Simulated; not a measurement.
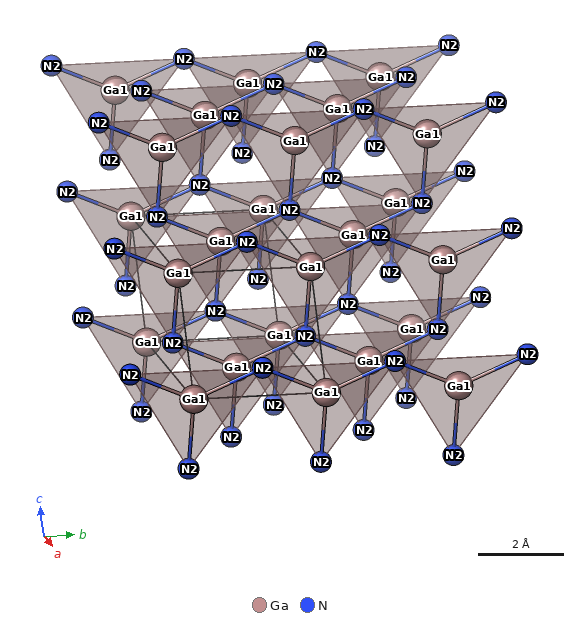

Figure 1. The structure as given in the input (polyhedral view of the cell 2 times as large as that of the calculation, set on its symmetry axes, repeated 1 × 2 × 2, seen slightly off an axis; polyhedra are completed across the faces of the cell; atoms are numbered from 1 in the order of the input). An atom can appear more than once, as a periodic image.

## Mending a single-point calculation on GaN

System: GaN (Cm, 2 atoms in the cell).
Method of run 1: DFT, PBE, plane waves, PAW, Ueff = 4 eV on N f.

The structure derives from a Materials Project entry. Text and figures count atoms from 1; the logs count them from 0 in places.

**Input file, run 1**
```yaml
crystal:
  lattice:
    - [0.0, 2.2742384928, 2.2742384928]
    - [2.2742384928, 0.0, 2.2742384928]
    - [2.2742384928, 2.2742384928, 0.0]
  atoms:
    - { symbol: Ga, position: [0.0, 0.0, 0.0] }
    - { symbol: "N", position: [0.651065785, 0.651065785, 0.7090201064] }
basis:
  ecutwfc: 420
kpoints:
  mp_grid: { grid: [10, 10, 10] }
hamiltonian:
  xc: pbe
  hubbard: { sites: [{ species: "N", l: f, u_eff: 4.0 }] }
scf:
  occupations: { method: gaussian, width: 0.05 }
  max_iter: 100
output:
  forces: true
  eigenvalues: true
  stress: true
```

Launched with:
```bash
dft run input.yaml --threads 2 --pin off --max-ram 5120MiB --backend cpu --events-out ev --progress --plain --runs-dir out
```

Hardware: 2 threads of Arm Neoverse V2, 24 GiB of memory available, shared host.

**Output (run 1)**
```
Error: inconsistent input (hamiltonian.hubbard.sites[].l, hamiltonian.hubbard.sites[].shell): the file of N doesn't list 4f, and it can't be added: PBE doesn't bind the shell 4f of the free atom, whose level lies at +1.14 eV. Type an atom or ion with it (hamiltonian.pseudopotentials.projection_atoms), take another file or name another shell
```

> What went wrong, and how is the input to be mended?

A setting was made wrong on purpose: a U on a shell that isn't there (`hamiltonian.hubbard`). The program refused the input: “inconsistent input (hamiltonian.hubbard.sites[].l, hamiltonian.hubbard.sites[].shell): the file of N doesn't list 4f, and it can't be added: PBE doesn't bind the shell 4f of the free atom, whose level lies at +1.14 eV …”

A run of the same system that converges differs from this input as follows (lines with − go, lines with + come):
```diff
-  hubbard: { sites: [{ species: "N", l: f, u_eff: 4.0 }] }
-  max_iter: 100
```

**Output, shortened to warnings, some set-up lines, iterations and results (run 2)**
```
Basis set: ecut = 420 eV, 459 PW (Γ), exchange–correlation on 48×48×48 points (8 copies of the dense FFT grid, shifted against one another)
Symmetry: 2 space group operations
k-points: 282 of 1000 (time reversal used)
Initial density: superposition of atomic densities (neutral atoms: chi_scale 0, normalization atom), corrected by the library's trained network
[...]
SCF iter   1: F=—  HF=-4167.061652 eV  |F-HF|=—  |Δ(HF+E_count)|=         —  Δρ=2.76e-3  dr2=1.27e-3  ethr=1.77e-3  ⟨swp⟩=5.4  Hψ=19609  notcnv=0
SCF iter   2: F=—  HF=-4167.061853 eV  |F-HF|=—  |Δ(HF+E_count)|=   2.01e-4  Δρ=1.16e-3  dr2=2.34e-4  ethr=7.04e-6  ⟨swp⟩=2.1  Hψ=6978  notcnv=0
SCF iter   3: F=—  HF=-4167.061895 eV  |F-HF|=—  |Δ(HF+E_count)|=   4.24e-5  Δρ=1.53e-4  dr2=2.40e-6  ethr=1.30e-6  ⟨swp⟩=2.2  Hψ=5932  notcnv=0
SCF iter   4: F=—  HF=-4167.061896 eV  |F-HF|=—  |Δ(HF+E_count)|=   7.63e-7  Δρ=8.44e-5  dr2=8.14e-7  ethr=1.33e-8  ⟨swp⟩=2.0  Hψ=6203  notcnv=0
SCF iter   5: F=-4167.061896 eV  HF=-4167.061896 eV  |F-HF|=1.57e-8  |Δ(HF+E_count)|=   2.45e-7  Δρ=2.33e-5  dr2=5.43e-8  ethr=4.52e-9  ⟨swp⟩=2.0  Hψ=6090  notcnv=0
SCF iter   6: F=-4167.061896 eV  HF=-4167.061896 eV  |F-HF|=4.58e-9  |Δ(HF+E_count)|=   5.70e-8  Δρ=1.04e-5  dr2=1.12e-8  ethr=3.02e-10  ⟨swp⟩=2.7  Hψ=13650  notcnv=0
SCF 1 converged in 6 iterations: F = -4167.061896 eV  dr2 = 1.12e-8
SCF converged after 6 iterations
Free energy (F): -4167.061896 eV
Harris-Foulkes:  -4167.061896 eV  (|F-HF|=4.58e-9)
Internal energy: -4167.061896 eV  (E = F + TS)
E sigma→0 (E₀):  -4167.061896 eV
Fermi energy:    10.188849 eV
--- Per-component energies (eV) ---
  E_band       = -15.219024
  E_kinetic    = 247.337670
  E_local      = -1983.345474  (includes V_loc(G=0)·N_el)
  E_nonlocal   = 473.669032
  E_hartree    = 908.124232
  E_xc         = -128.928070
  E_vxc        = -134.207533  (∫ρ·V_xc dr)
  E_paw        = -2118.980774  (= ΣΔE_a)
  E_vpaw       = -434.919004  (= ΣTr[D̂ρ^β])
  E_aug_tail   = -0.000044  (compensation charges beyond the density's cutoff)
  E_ewald      = -1564.938469
  E_smearing   = -0.000000  (= −TS)
  E_closure    = -0.000000  (closes the sum)
  Σ components = -4167.061896   (vs F -4167.061896, Δ=0.00e0)
--- Forces (eV/Å), atoms counted from 1 ---
  atom   1  Ga     0.21906849     0.21906849    -2.10302705
  atom   2  N     -0.21905398    -0.21905398     2.10301362
  max |Σ_I F_I| component: 1.45e-5 eV/Å
--- Stress (GPa, compression-positive) ---
       15.243947      -8.606295       1.792896
       -8.606295      15.243947       1.792896
        1.792897       1.792897       2.484231
  P = ⅓ Tr σ = 10.9907 GPa (109.907 kbar)
```

**The two runs side by side**

```csv
quantity,run 1,run 2
outcome,refused,converged
free energy per atom (eV),–,−2083.5309
gap on the mesh (eV),–,1.17
pressure (GPa),–,10.99
volume per atom (Å³),–,11.76
largest force (eV/Å),–,2.126
SCF iterations,–,6
irreducible k-points,–,282
plane waves at Γ,–,459
```
